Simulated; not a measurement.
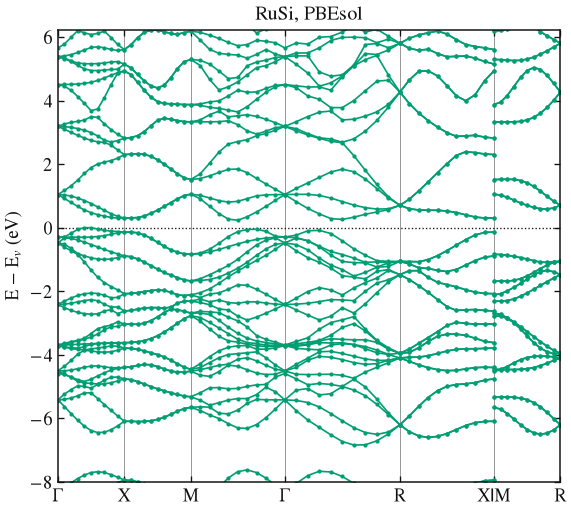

Band structure. Energies are counted from the top of the valence band.

### What lattice type does the k path imply?

A simple cubic lattice: the path Γ–X–M–Γ–R–X|M–R runs through the special points of its Brillouin zone.

Structure: RuSi, space group P2_13 (No. 198), 8 atoms in the cell; cubic a = 4.709 Å.

Method: PBEsol, built-in PAW, no spin polarisation, no spin-orbit coupling, 6×6×6 k mesh, 420 eV cutoff.

### Metal, semiconductor or insulator, and what is the gap?

A semiconductor. The gap along this path is 0.23 eV and indirect, from the valence-band top between Γ and X to the conduction-band bottom between M and Γ; the smallest direct gap is 0.35 eV, between M and Γ. At X the lowest conduction band lies only 0.07 eV higher.

### How much do the top valence band and the lowest conduction band disperse along the path?

The top valence band spans 1.1 eV and the lowest conduction band 0.8 eV.

### What are the direct gaps at Γ, M and X?

The direct gaps are 1.34 eV at Γ, 1.89 eV at M and 0.44 eV at X.

The PAW data sets were made with another functional. LDA, GGA and most meta-GGA functionals understate gaps. The cell comes from a database of computed structures, and whether it is the stable form of this composition wasn't checked.

The PBEsol band structure behind this (8 atoms in its input) needed 6 s of wall time on 4 threads of Intel Xeon 6975P-C (Granite Rapids), with a peak memory of 0.61 GiB. Launch command: `dft run input.yaml --threads 4 --pin off --max-ram 11264MiB --backend cpu --events-out ev --progress --plain --runs-dir out`. The host was shared, and the program was a development build.
